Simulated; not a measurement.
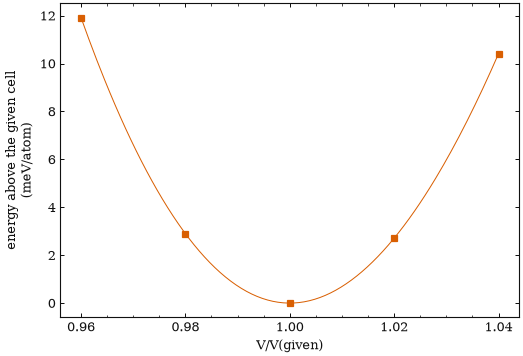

The plot gives the computed energy above the given cell against V/V(given).

Method: plane-wave density functional theory, PAW datasets, Gaussian smearing 0.05 eV: equation of state, the given zero-pressure cell scaled in volume with shape and atoms relaxed (as far as symmetry leaves them free). Level: PBEsol with D3(BJ), no spin polarisation. The state reached is without moments.

> For which of these solids was it computed?
A. AlN, Fm-3m (No. 225), 8.1 Å³/atom
B. ZrS₂, P-3m1 (No. 164), 20.5 Å³/atom
C. HfN, Fm-3m (No. 225), 11.2 Å³/atom

A, AlN: energy above the given cell from 0.00 meV/atom to 11.92 meV/atom. The others give: ZrS₂, energy above the given cell from 0.00 meV/atom to 5.41 meV/atom; HfN, energy above the given cell from 0.00 meV/atom to 17.98 meV/atom.

For HfN, limits of the calculation: no spin-orbit coupling, which matters for these elements.

For ZrS₂, limits of the calculation: a gap on the mesh alone may be smaller or close between its points.

Timing: 15 of the runs behind this (inputs of 2 to 3 atoms) took 0.27 to 4.2 s of wall time each (median 0.75 s), on 4 threads of Arm Neoverse V1 or Arm Neoverse V2. The hosts were shared, and the program was a development build.
